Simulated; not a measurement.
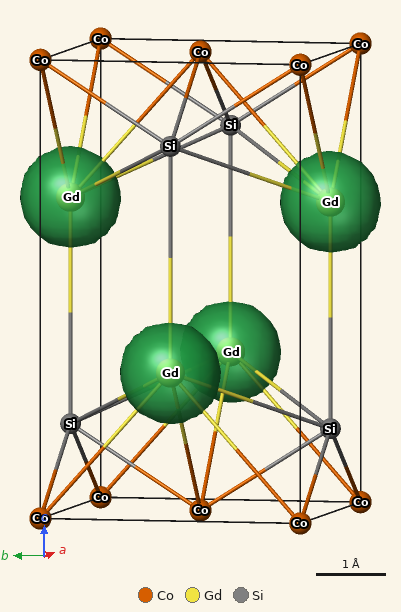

GdCoSi. Isosurfaces of the spin density (up minus down) at +0.8 (green) and −0.8 e/Å³ (red), seen at an oblique angle. Sticks mark near contacts.

Space group P4/nmm; a cell that goes back to a database of computed crystals (as listed there, or changed since), not necessarily the ambient phase; spin-polarised.

Level of theory: DFT PBEsol, scalar-relativistic, plane waves, PAW.

Core electrons are frozen (PAW), and the valence fields are smoothed inside the atomic spheres.

```
Co Gd Si
1.0
     3.90070    0.00000    0.00000
     0.00000    3.90070    0.00000
     0.00000    0.00000    6.72848
Co Gd Si
2 2 2
Direct
  0.00000 0.00000 0.00000
  0.50000 0.50000 0.00000
  0.00000 0.50000 0.32263
  0.50000 0.00000 0.67737
  0.00000 0.50000 0.81651
  0.50000 0.00000 0.18349
```

### Where is the spin, and how is it ordered?

The largest spin moments sit on Gd: +7.0 μB (×2) in one cell of 6 atoms: parallel moments (a ferromagnetic arrangement) in this solution. The cell of the calculation (6 atoms) carries 14.6 μB of net spin moment. Only one sign reaches the isovalue.

Time and hardware: the PBEsol cell relaxation behind this (6 atoms in its input) took 1.7 min on 8 threads of Arm Neoverse V2, with a peak memory of 0.97 GiB. Launch command: `dft run input.yaml --threads 8 --pin off --max-ram 14336MiB --backend cpu --events-out ev --progress --plain --runs-dir out`. The host was shared with other jobs. The program was a development build.
